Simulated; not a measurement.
System: F lifted off a slab of content Ca₂Si₄.

The given structure:
```
CELL_PARAMETERS angstrom
3.89390 0.00000 0.00000
-1.94690 3.37220 0.00000
0.00000 0.00000 26.82030
ATOMIC_POSITIONS crystal
Si 0.33333 0.66667 0.31692
Si 0.66667 0.33333 0.34873
Ca 0.00000 0.00000 0.42472
Si 0.33333 0.66667 0.50163
Si 0.66667 0.33333 0.52883
Ca 0.00000 0.00000 0.59992
F 0.33333 0.66667 0.63164
```

One of the inputs:
```
crystal:
  lattice:
    - [3.8938535701, 0.0, 0.0]
    - [-1.9469267851, 3.3721761103, 0.0]
    - [0.0, 0.0, 26.8202971628]
  atoms:
    - { symbol: Si, position: [0.3333333333, 0.6666666667, 0.3169241544] }
    - { symbol: Si, position: [0.6666666667, 0.3333333333, 0.348730819] }
    - { symbol: Ca, position: [0.0, 0.0, 0.4247201432] }
    - { symbol: Si, position: [0.3333333333, 0.6666666667, 0.5016322827] }
    - { symbol: Si, position: [0.6666666667, 0.3333333333, 0.5288295324] }
    - { symbol: Ca, position: [0.0, 0.0, 0.5999160855] }
    - { symbol: F, position: [0.3333333333, 0.6666666667, 0.6577388522] }
basis:
  ecutwfc: 420
kpoints:
  mp_grid: { grid: [9, 9, 1] }
hamiltonian:
  xc: pbe
scf:
  occupations: { method: gaussian, width: 0.1 }
output:
  forces: true
  stress: true
  eigenvalues: true
efield:
  axis: 3
  dipole_correction: true
```

Calculation: energy and normal force of an adatom against its height over the highest atom of the given rigid slab, above the lowest point of a coarse grid of places, energies count from that point, plane waves with PAW datasets, Γ-centred k mesh. Level: PBE, no spin polarisation.

- wave cutoff: 420 eV
- k mesh: 9×9×1
- occupations: Gaussian
- smearing width: 0.1 eV
- boundary: dipole corrected
- adsorbate: F

Describe the result: the energy against height. The height takes the values 0.301, 0.551, 0.851, 1.151, 1.551, 2.051, 2.851, 3.851 Å.

The energy is 0.578 eV at height 0.301 Å and 5.859 eV at 3.851 Å; the lowest computed point is at height 0.851 Å (0.000 eV), in a single well.

| height (Å) | energy (eV) |
| --- | --- |
| 0.301 | 0.578 |
| 0.551 | 0.183 |
| 0.851 | 0.000 |
| 1.151 | 0.191 |
| 1.551 | 0.969 |
| 2.051 | 2.439 |
| 2.851 | 4.439 |
| 3.851 | 5.859 |

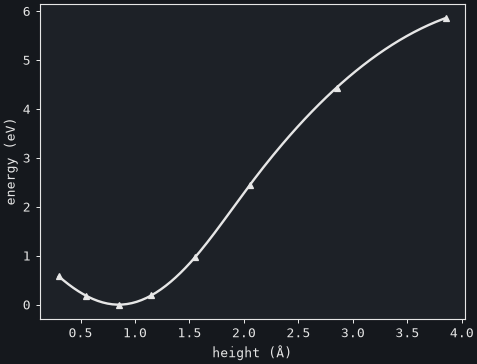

Note: no spin polarisation, a magnetic state may lie lower; without spin the lifted atom lies too high.

Wall-clock times with 7 atoms in the input: PBE single point (7 runs), 15 to 42 s each; PBE relaxation, 52 s. They ran on one thread (processor not recorded). The times give a sense of scale, and aren't a controlled comparison. The program was a development build.
